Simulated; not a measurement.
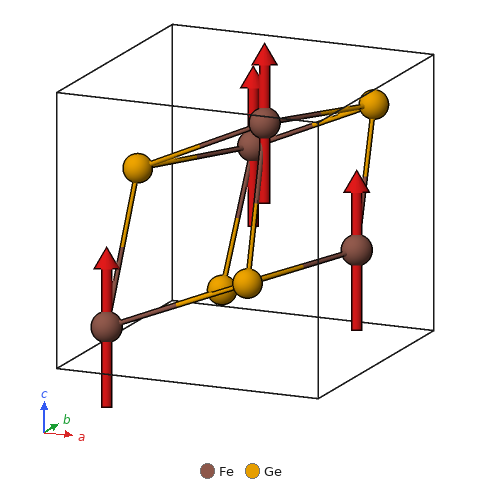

The crystal in a ball-and-stick representation, seen slightly off an axis. The frame is the simulation cell; atoms at its boundary are shown with their periodic copies. Arrows are the site magnetic moments above 0.25 μB; longer means larger, and red and blue are up and down (without spin-orbit coupling the axis itself is arbitrary).

This is the state reached for FeGe. Theory: DFT PBEsol, scalar-relativistic, plane waves, PAW. Numerical settings: a cutoff energy of 420 eV, an 8×8×8 sampling of the Brillouin zone, Gaussian smearing of 0.1 eV, collinear spins.

Read the magnetic state from the picture.

Ferromagnetic (within this cell). Site moments: 4 Fe +1.2 μB. The net spin moment of the whole cell is 4.2 μB, including what lies between the atoms and on sites without an arrow.

The structure comes from a structure as deposited in the Crystallography Open Database. The atoms were relaxed in a fixed cell with DFT PBEsol, scalar-relativistic, plane waves, PAW.

At this level of theory the run's own cell isn't at rest (stretched, at -9 GPa), so its distances can differ from those at equilibrium, the more so the softer the solid, and its magnetic state may change on relaxation.

Time and hardware: the PBEsol relaxation behind this (8 atoms in its input) took 2.6 min of wall time on 2 threads of AMD EPYC 7R43 (Zen 3), with a peak memory of 0.82 GiB. The command was `dft run input.yaml --threads 2 --pin off --max-ram 5120MiB --backend cpu --events-out ev --progress --plain --runs-dir out`. The host was shared with other jobs. The program was a development build.
